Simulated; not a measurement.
**Run report: LiSn16S32, geometry relaxation (part 4 of 4)**

Continued. System: LiSn16S32 (defect cell, 49 atoms in the cell). Method: DFT PBE, scalar-relativistic, plane waves, PAW, spin-polarised; cutoff 420 eV, 2×2×2 k-mesh, Gaussian smearing of 0.01 eV, collinear spins. The structure derives from a Materials Project entry. It belongs to a series of runs on one base structure; here: Li interstitial, charge +0, atoms relaxed at the host's cell.

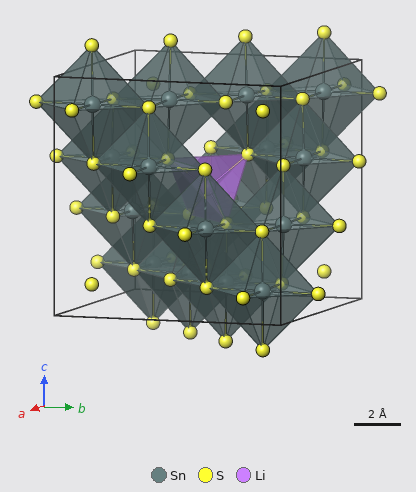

*The geometry at step 4 of the log (polyhedral view of the cell of the calculation, seen slightly off an axis; polyhedra are completed across the faces of the cell).*

### Key numbers

```csv
quantity,value
outcome,converged
electrons treated,419
free energy,−125477.7360 eV
Fermi energy,7.132 eV
gap on the k-point mesh,none (metallic)
net moment of the cell,1.00 μB
integrated absolute moment,1.01 μB
final volume,1174.34 Å³
largest force (length of the vector) at the end,0.017 eV/Å
hardware,"4 threads of Intel Xeon (Sapphire Rapids), 64 GiB of memory available, shared host"
wall time,2 min (CPU time 7.5 min)
peak memory,3.1 GiB
```
